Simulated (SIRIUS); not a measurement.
# InP: 7 runs along one coordinate

System: InP (F-43m, 2 atoms in the cell).
Method: Kohn-Sham DFT of a periodic cell, PBEsol, dojo-sr-pbesol-0.4.1-standard, no spin polarisation (SIRIUS 7.10.0).

The 7 runs differ only in the geometry, by an even scaling of the cell at fixed fractional positions. The structure derives from an entry of the Crystallography Open Database.

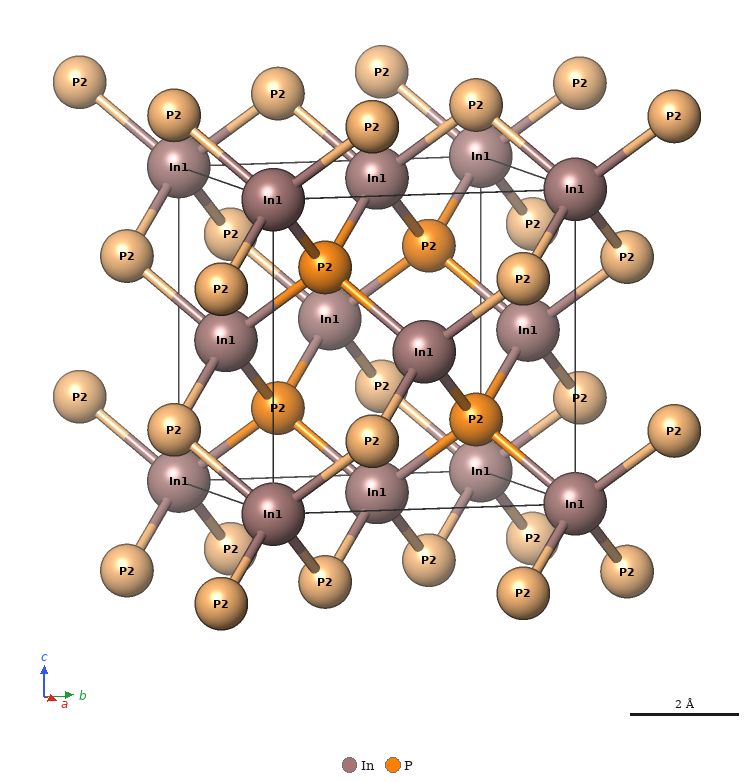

Figure 1. The structure of run 4 (ball-and-stick view of the cell 4 times as large as that of the calculation, set on its symmetry axes, seen slightly off an axis; neighbours outside the cell are drawn fainter; atoms are numbered from 1 in the order of the input).

### Input of run 4
```
{
  "control": {
    "processing_unit": "cpu",
    "verbosity": 2,
    "num_bands_to_print": 16,
    "print_forces": true,
    "print_stress": true
  },
  "parameters": {
    "electronic_structure_method": "pseudopotential",
    "xc_functionals": ["XC_GGA_X_PBE_SOL", "XC_GGA_C_PBE_SOL"],
    "gk_cutoff": 8.4,
    "pw_cutoff": 16.8,
    "ngridk": [8, 8, 8],
    "shiftk": [0, 0, 0],
    "smearing": "fermi_dirac",
    "smearing_width": 0.0018374661,
    "num_bands": 16,
    "num_mag_dims": 0,
    "num_dft_iter": 100,
    "energy_tol": 1e-08,
    "density_tol": 1e-06
  },
  "iterative_solver": {
    "type": "davidson",
    "min_tolerance": 1e-09,
    "tolerance_scale": [0.1, 0.25]
  },
  "mixer": {
    "type": "anderson",
    "beta": 0.7,
    "max_history": 8
  },
  "settings": {
    "tol_ne": 1e-10,
    "pseudo_grid_cutoff": 6.5
  },
  "unit_cell": {
    "lattice_vectors": [
      [0.0, 5.537842408216, 5.537842408216],
      [5.537842408216, 0.0, 5.537842408216],
      [5.537842408216, 5.537842408216, 0.0]
    ],
    "atom_coordinate_units": "lattice",
    "atom_types": ["In", "P"],
    "atom_files": {
      "In": "In.json",
      "P": "P.json"
    },
    "atoms": {
      "In": [
        [0.0, 0.0, 0.0]
      ],
      "P": [
        [0.75, 0.75, 0.75]
      ]
    }
  }
}
```

Command:
```bash
upf_to_json In.upf
upf_to_json P.upf
OMP_NUM_THREADS=1 sirius.scf --input=sirius.json --output=out.json --task=0
```

Lattice vectors (Å) and fractional positions of run 4:
```
   0.000000    2.930500    2.930500
   2.930500    0.000000    2.930500
   2.930500    2.930500    0.000000
In  0.000000  0.000000  0.000000
P   0.750000  0.750000  0.750000
```

Run 3 differs from it as follows:
```diff
-      [0.0, 5.537842408216, 5.537842408216],
-      [5.537842408216, 0.0, 5.537842408216],
-      [5.537842408216, 5.537842408216, 0.0]
+      [0.0, 5.500674560669, 5.500674560669],
+      [5.500674560669, 0.0, 5.500674560669],
+      [5.500674560669, 5.500674560669, 0.0]
```

### Results, with one run withheld

```tsv
run	volume per atom (Å³)	free energy per atom, from the lowest run given (meV)	pressure (GPa)	gap on the mesh (eV)
1	23.657	28.95	5.68	0.95
2	24.160	14.04	3.83	0.83
3	24.663	?	?	?
4	25.167	0.12	0.71	0.61
5	25.670	0.00	−0.62	0.51
6	26.173	3.81	−1.80	0.40
7	26.677	11.13	−2.85	0.30
```

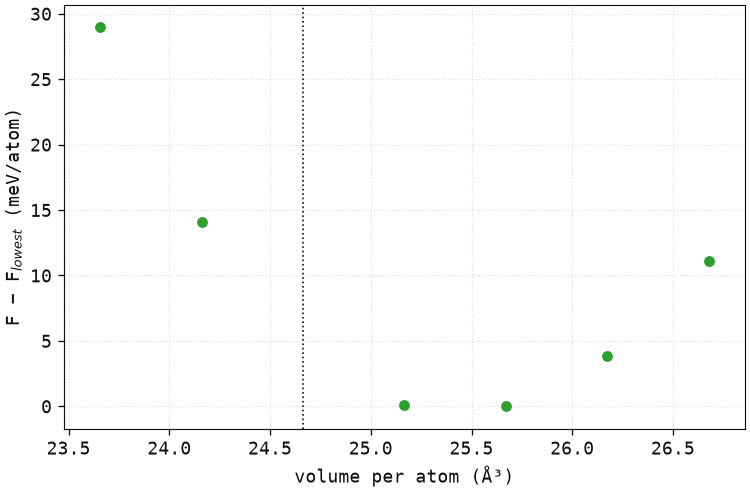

Figure 2. Free energy per atom of the runs given; the dotted line marks run 3.

Fit the runs given and predict run 3.

A cubic polynomial in V^(−2/3) (the Birch–Murnaghan form), fitted to the 6 runs given, misses them by under 0.01 meV per atom. With x = V^(−2/3) − 0.11630 Å⁻², it reads F = −0.068928 + 1177.6 x + 8.9294e+05 x² + 2.6158e+06 x³ (meV per atom). At run 3 it gives 4.63 meV per atom, and the run itself gives 4.62. The slope of the fit gives a pressure −dF/dV of 2.19 GPa there, and the run prints 2.18 GPa. The fit has its minimum at 25.430 Å³ per atom, where V d²F/dV² gives 66.5 GPa: the bulk modulus at this level, since symmetry fixes the shape and the positions. The gap on the mesh goes, without turning, from 0.95 eV in run 1 to 0.30 eV in run 7; run 3 has 0.72 eV. These are gaps of this functional on this mesh, which can miss the band edges; they aren't the measured gap.

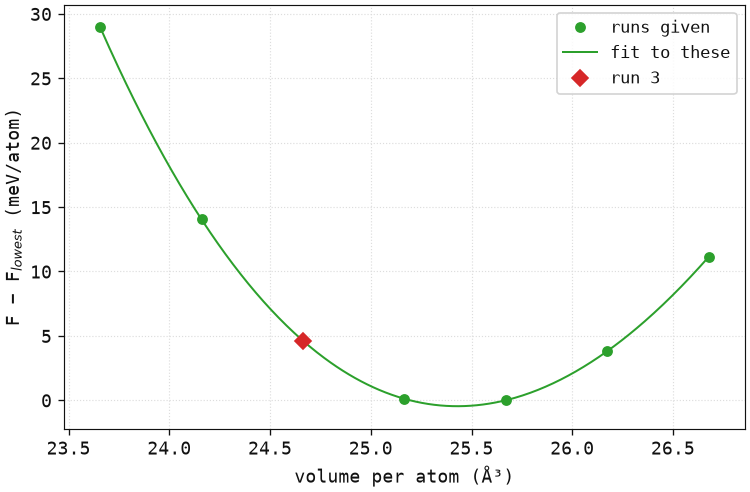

Figure 3. The fit and the withheld run.

### Some lines of the output (run 3)
```
[...]
[find] band gap (eV)                  :       0.72231759
[find] Efermi                         :       0.28279823
[find] Total energy                   :     -73.23347011 (Ha),    -146.46694022 (Ry)
[find] Free energy (E-TS)             :     -73.23347027 (Ha),    -146.46694055 (Ry)
[find] band gap (eV)                  :       0.72233392
[find] Efermi                         :       0.28279872
[find] Total energy                   :     -73.23347013 (Ha),    -146.46694026 (Ry)
[find] Free energy (E-TS)             :     -73.23347029 (Ha),    -146.46694058 (Ry)
[find] band gap (eV)                  :       0.72233423
[find] Efermi                         :       0.28279947
[find] Total energy                   :     -73.23347013 (Ha),    -146.46694027 (Ry)
[find] Free energy (E-TS)             :     -73.23347030 (Ha),    -146.46694059 (Ry)
[find] band gap (eV)                  :       0.72232196
[find] Efermi                         :       0.28279966
```

Cost: 7 timed runs behind this (PBEsol single point; inputs of 2 atoms) took 43 to 47 s of wall time each (median 44 s), on one thread of Arm Neoverse V1. The hosts were shared with other jobs, which can slow a run.
